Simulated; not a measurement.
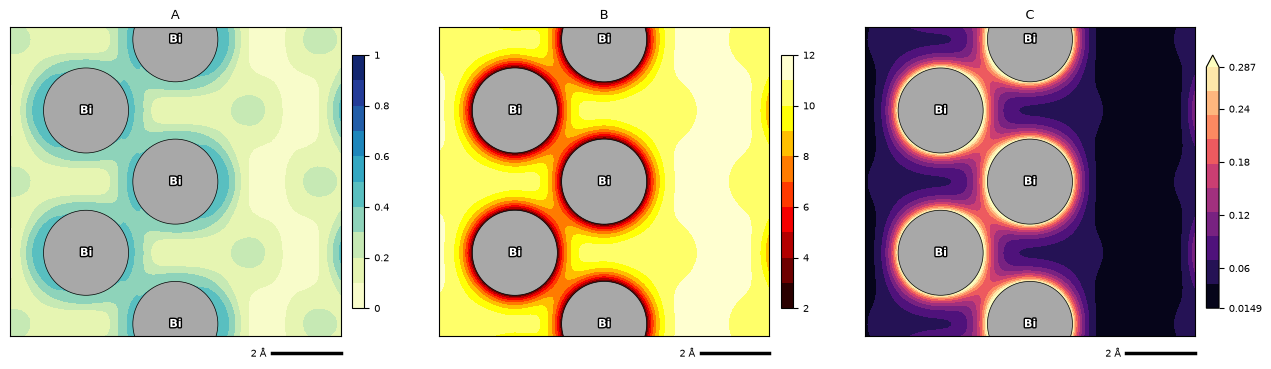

Bi: 3 fields on the (100) plane of the conventional cell, with unlabelled colour scales. Grey discs cover the atomic cores.

Space group I4/mcm; a cell that goes back to a database of computed crystals (as listed there, or changed since), not necessarily the ambient phase.

The calculation used Kohn-Sham DFT of a periodic cell, PBEsol, JTH PAW.

```yaml
crystal:
  lattice:
    - [8.89950, 0.00000, 0.00000]
    - [0.00000, 8.89950, 0.00000]
    - [0.00000, 0.00000, 4.13126]
  atoms:
    - { symbol: Bi, position: [0.35434, 0.14566, 0.50000] }
    - { symbol: Bi, position: [0.85434, 0.64566, 0.00000] }
    - { symbol: Bi, position: [0.14566, 0.35434, 0.00000] }
    - { symbol: Bi, position: [0.64566, 0.85434, 0.50000] }
    - { symbol: Bi, position: [0.64566, 0.14566, 0.00000] }
    - { symbol: Bi, position: [0.14566, 0.64566, 0.50000] }
    - { symbol: Bi, position: [0.35434, 0.85434, 0.00000] }
    - { symbol: Bi, position: [0.85434, 0.35434, 0.50000] }
```

### Which field does each panel show? The fields are: electron localisation function, electrostatic potential energy of an electron and valence pseudo-density.

Panel A: electron localisation function. Panel B: electrostatic potential energy of an electron (low next to the atoms, rising into the space between them). Panel C: valence pseudo-density. From the grid: Bi–Bi (3.31 Å): ρ at the midpoint is about 0.19 e/Å³; the ELF is about 0.35 at the midpoint.

The PBEsol single point behind this (4 atoms in its input) took 60 s (wall time) on 2 threads of Intel Xeon Platinum 8375C (Ice Lake), with a peak memory of 2.4 GiB. Launch command: `dft run input.yaml --threads 2 --pin off --max-ram 5632MiB --backend cpu --events-out ev --progress --plain --runs-dir out`. The host was shared, so the time is rough. The program was a development build.
